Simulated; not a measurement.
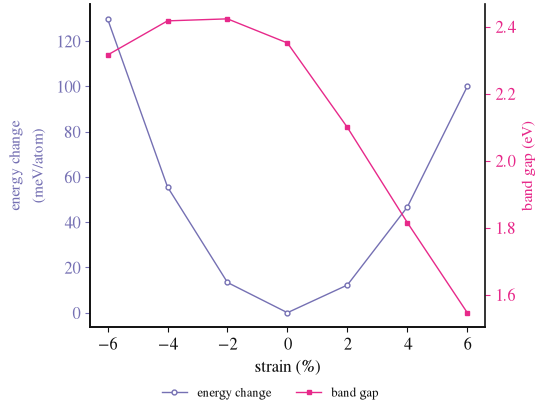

Calculation: energy, stress and cell of a relaxed crystal along a series of strains, atoms and what the cell freedom names relaxed within the symmetry; plane waves with PAW datasets, Γ-centred k mesh; energies extrapolated to zero smearing. Level: r2SCAN, no spin polarisation.

```tsv
setting	value
wave cutoff	500 eV
k mesh	12×12×6
occupations	Gaussian
smearing width	0.02 eV
strain kind	biaxial in the ab plane
cell freedom	length and tilt of c free
```

Cell as given: a = 3.183 Å, b = 3.183 Å, c = 5.184 Å, α = 90.00°, β = 90.00°, γ = 120.00°; 4 atoms.

Figure. Energy change and band gap against strain for GaN, space group P6_3mc (No. 186).

The energy rises on both sides of the starting structure, which is therefore the lowest of these points. The energy change is 130 meV/atom at strain −6 % and 100 meV/atom at 6 %; the lowest computed point is at strain 0 % (0 meV/atom). The band gap stays open and runs from 2.315 eV at strain −6 % to 1.546 eV at 6 %, with its largest value, 2.423 eV, at −2 %.

Wall time of the runs with 4 atoms in the input: r2SCAN single point, 19 s on one thread of Intel Xeon Platinum 8375C (Ice Lake); r2SCAN cell relaxation (6 runs), 56 to 75 s each on one thread of AMD EPYC 7R43 (Zen 3). The times give a sense of scale, and aren't a controlled comparison. The hosts were shared with other jobs. The program was a development build.
